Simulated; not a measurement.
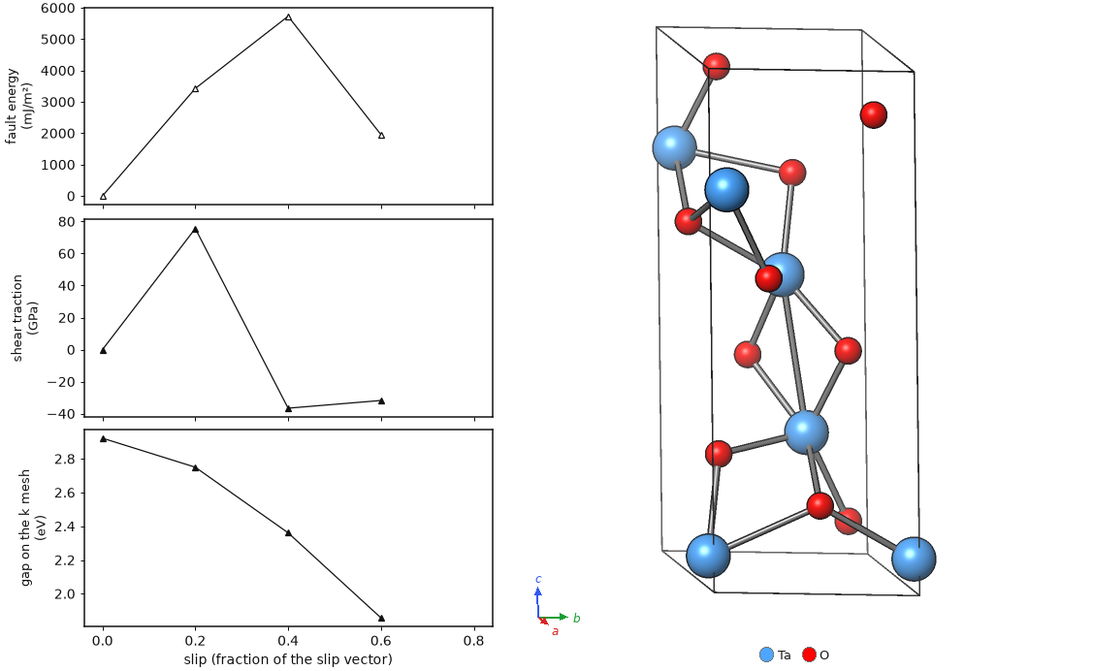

The figure shows the fault energy, shear traction and gap on the k mesh against slip for Ta₂O₅, space group C2 (No. 5). The cell is drawn beside the plot.

Structure:
```
CELL_PARAMETERS angstrom
-3.01406 2.56465 -0.00805
-3.01406 -2.56465 -0.00805
0.54690 0.00000 10.16595
ATOMIC_POSITIONS crystal
Ta 0.91857 0.99385 0.06334
Ta 0.41857 0.49385 0.56334
Ta 0.50615 0.58143 0.26956
Ta 0.00615 0.08143 0.76956
O 0.69082 0.10711 0.24036
O 0.19082 0.60711 0.74036
O 0.24340 0.36600 0.39628
O 0.74340 0.86600 0.89628
O 0.97317 0.52683 0.16645
O 0.47317 0.02683 0.66645
O 0.13400 0.25660 0.93662
O 0.63400 0.75660 0.43662
O 0.39289 0.80918 0.09254
O 0.89289 0.30918 0.59254
```

Method: rigid slide of a crystal across a plane by tilting cell vector c, one fault a cell, unrelaxed, by plane-wave density functional theory with PAW datasets, free energies less that of the undisturbed cell; scalar-relativistic. Level: r2SCAN, no spin polarisation.

wave cutoff 500 eV; k mesh 6×6×3; occupations Gaussian; smearing width 0.05 eV; k shift (0, 0, 0) (mesh steps); start relaxed; height of the cut 0 (fraction of cell vector c); slip vector (0, 1) (multiples of cell vectors a and b).

The point at slip 0.8 is left out of the plot. What does the calculation give there?

```
slip (fraction of the slip vector)  fault energy (mJ/m²)  shear traction (GPa)  gap on the k mesh (eV)
                               0.8                 923.7                    -8                   2.637
```

Caveats: atoms far too close at some points of the scan; odd k mesh can miss points on the zone edge.

Time and hardware: 5 of the runs behind this (r2SCAN single point; inputs of 14 atoms) took 28 to 69 s of wall time each (median 51 s), on 2 threads of Arm Neoverse V2. Launch command: `dft run input.yaml --threads 2 --pin off --max-ram 5120MiB --backend cpu --events-out ev --progress --plain --runs-dir out`. The hosts were shared, and the program was a development build.
